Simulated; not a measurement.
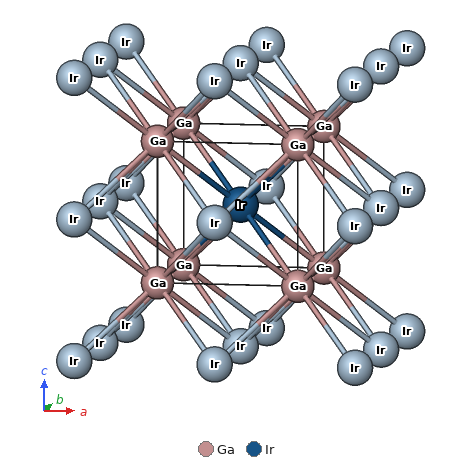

The figure gives a ball-and-stick picture of the atoms, viewed slightly off an axis. The lines enclose the conventional unit cell; boundary atoms appear with their images. Bonded neighbours in the next cells are drawn too, in fainter colours. Cell: a = 3.02 Å, b = 3.02 Å, c = 3.02 Å, α = 90.00°, β = 90.00°, γ = 90.00°.

Its origin is a structure as deposited in the Crystallography Open Database. Earlier steps of the study may have refined or changed the cell and positions. It went into a calculation with the program.

Describe the crystal.

The compound is GaIr. It takes space group Pm-3m (No. 221) on a primitive cubic lattice. This arrangement goes by the name caesium chloride (CsCl, B2) type. Atoms per cell: 2 (1 Ga, 1 Ir). Each Ga atom is coordinated by eight Ir in a cubic arrangement at about 2.6 Å. The neighbours of Ir are eight Ga in a cubic arrangement at about 2.6 Å. Some metal-metal contacts may not be counted. The bonds build a three-dimensional framework.

The calculation used an electronic-structure code, DFT PBEsol, scalar-relativistic, plane waves, PAW, with a 420 eV plane-wave basis, the zone sampled with 14×14×14 points, Gaussian smearing of 0.1 eV, no spin polarisation.

Is the electronic structure metallic or gapped?

No gap: in this calculation bands cross the Fermi level.

How are the electrons shared out in a Bader analysis?

Ga +0.80 e; Ir -0.80 e.

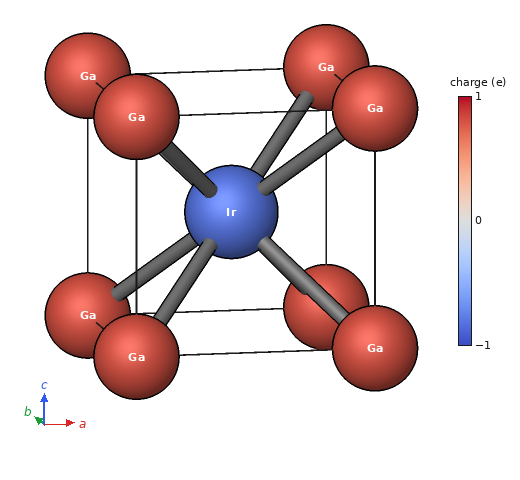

The atoms coloured by those charges. The run's cell of 2 atoms is drawn.

Do the forces and the stress vanish for this geometry?

Yes. All forces vanish to within 0.01 eV/Å. The pressure is 0.0 GPa, close to zero.

A run of the PBEsol single point behind this (2 atoms in its input) took 24 s of wall time on one thread of Arm Neoverse V1, with a peak memory of 0.36 GiB. Command: `dft run input.yaml --threads 1 --pin off --max-ram 2560MiB --backend cpu --events-out ev --progress --plain --runs-dir out`. The host was shared with other jobs. The program was a development build.
